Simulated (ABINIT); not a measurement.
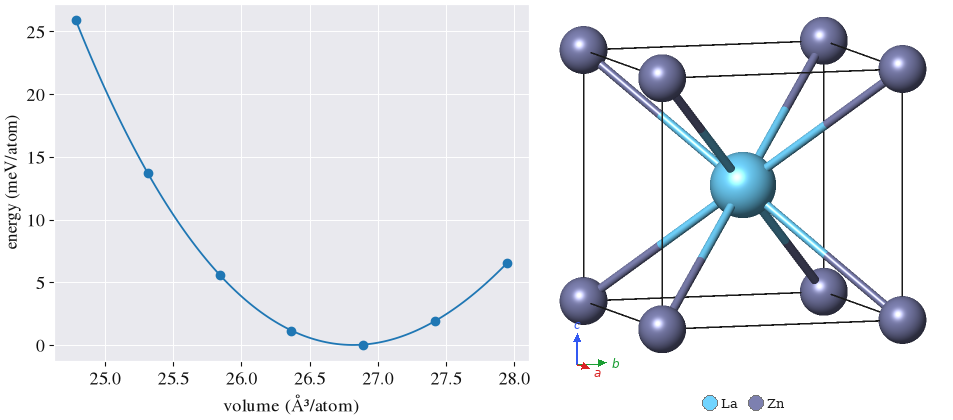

The plot gives the computed energy against volume for LaZn, space group Pm-3m (No. 221). The conventional cell is drawn beside the plot.

The given structure:
```
CELL_PARAMETERS angstrom
3.75000 0.00000 0.00000
0.00000 3.75000 0.00000
0.00000 0.00000 3.75000
ATOMIC_POSITIONS crystal
La 0.50000 0.50000 0.50000
Zn 0.00000 0.00000 0.00000
```

Method: plane-wave DFT, no spin polarisation; energies at scaled volumes of the given cell, shape and fractions fixed, counted from the fit's minimum, third-order Birch-Murnaghan fit (ABINIT 10.8.3). Level: PBE.

k mesh 7×7×7; occupations Fermi–Dirac; smearing width 0.05 eV; potentials JTH PAW PBE v2.0; wave cutoff 598.7 eV; program settings ecut fine grid 1197.3 eV.

This calculation gives: equilibrium volume 26.82 Å³/atom and bulk modulus 47.2 GPa.

Now Zn is replaced by Mg on all its sites, which gives LaMg in the same structure. The second calculation uses wave cutoff 544.2277 eV. Predict the effect.

The equilibrium volume rises from 26.82 to 31.44 Å³/atom (+17 %) and the bulk modulus falls from 47.2 to 34.3 GPa (−27 %).

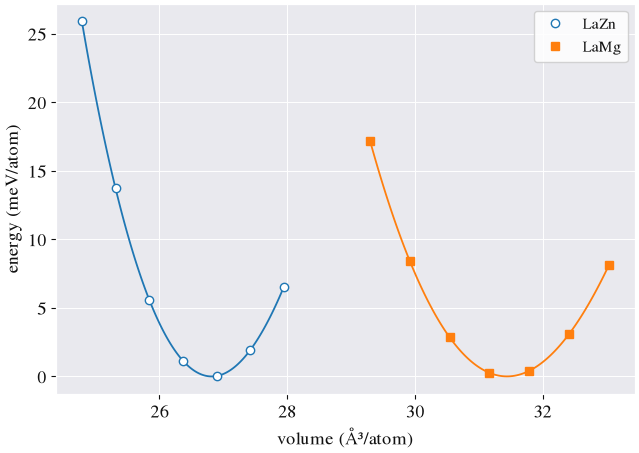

The two results together.

For both, limits of the calculation: pressures at fixed basis lie under the slope of the energies.

V0 and the bulk modulus come from third-order Birch–Murnaghan fits.

Time and hardware: of two timed runs behind this (PBE equation of state; inputs of 2 atoms), the shorter needed 2 min of wall time and the longer 2.5 min, on one thread of Arm Neoverse V1 or Arm Neoverse V2. Launch command: `abinit run.abi > log 2>&1`. The hosts were shared with other jobs, which can slow a run.
